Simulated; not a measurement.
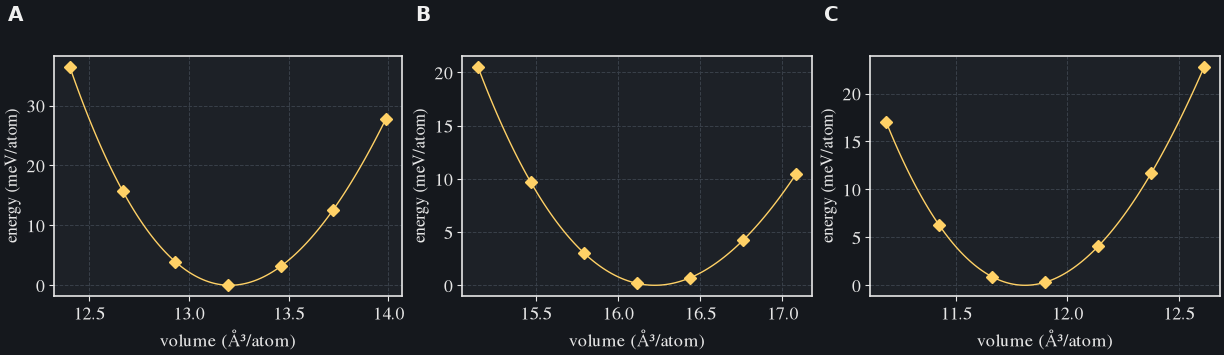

Each panel shows the energy against volume for one of these solids: Al, Im-3m (No. 229); AlRh, Pm-3m (No. 221); ZnO, P6_3mc (No. 186).

Method: all-electron LAPW DFT, no spin polarisation; energies at scaled volumes of the given cell, shape and fractions fixed, counted from the fit's minimum, third-order Birch-Murnaghan fit. Level: r2SCAN.

Question: Match the panels to the solids.

Answer: A is AlRh (energy from 0.00 meV/atom to 36.42 meV/atom, V0 13.21 Å³/atom, B0 214 GPa); B is Al (energy from 0.18 meV/atom to 20.51 meV/atom, V0 16.22 Å³/atom, B0 81.1 GPa); C is ZnO (energy from 0.31 meV/atom to 22.76 meV/atom, V0 11.81 Å³/atom, B0 150 GPa).

For ZnO, limits of the calculation: shape and atomic fractions are frozen while scaling, which makes layered, chain and framework solids too stiff.

Cost: 3 timed runs behind this (r2SCAN equation of state) took 17 s to 1.8 min of wall time each, on 1 to 2 threads of various AMD EPYC and Intel Xeon processors. The hosts were shared, and the program was a development build.
